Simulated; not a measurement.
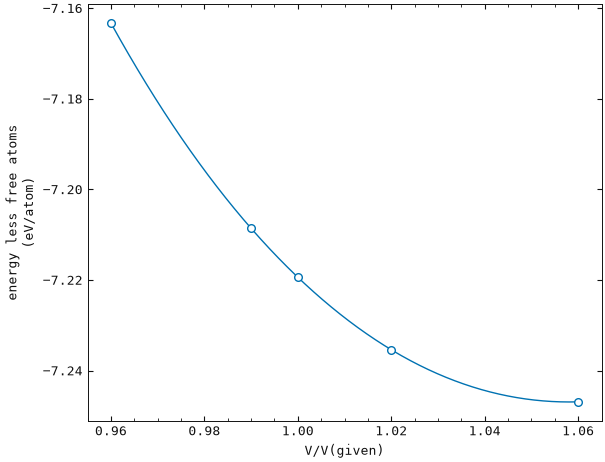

The figure shows the energy less free atoms against V/V(given) for MoS₂, space group P6_3/mmc (No. 194).

The given structure:
```
Mo S
1.0
     3.16100    0.00000    0.00000
    -1.58050    2.73751    0.00000
     0.00000    0.00000   12.29500
Mo S
2 4
Cartesian
  0.0000 1.8250 3.0737
  1.5805 0.9125 9.2212
  0.0000 1.8250 7.7151
  1.5805 0.9125 1.5676
  0.0000 1.8250 10.7274
  1.5805 0.9125 4.5799
```

Method: periodic Kohn-Sham DFT of a crystal at fixed atoms, scaled to the stated factor times the given cell; pressure positive in compression, energy less spherical unpolarised free atoms. Level: PBE.

- method: all-electron LAPW
- relativity: scalar
- k mesh: 10×10×3
- occupations: Fermi–Dirac
- smearing width: 0.03 eV
- basis error target: 1 (meV/atom)
- nucleus: Gaussian

V(given) is 17.73 Å³/atom.

From this curve and the settings, what does the calculation give for the pressure at the same points?

The pressure falls from 16.7 GPa at V/V(given) 0.96 to −0.1 GPa at 1.06, and changes sign near 1.06.

| V/V(given) | pressure (GPa) |
| --- | --- |
| 0.96 | 16.7 |
| 0.99 | 10.7 |
| 1.00 | 8.9 |
| 1.02 | 5.6 |
| 1.06 | −0.1 |

Note: the atomic fractions, and in a volume scan the shape, are frozen while scaling, which makes layered, chain and framework solids too stiff.

Run times: 5 timed runs behind this (inputs of 6 atoms) took 26 to 43 s of wall time each (median 29 s), on 2 threads of Intel Xeon 6975P-C (Granite Rapids). Launch command: `dft run input.yaml --threads 2 --pin off --max-ram 6144MiB --backend cpu --events-out ev --progress --plain --runs-dir out`. The hosts were shared, and the program was a development build.
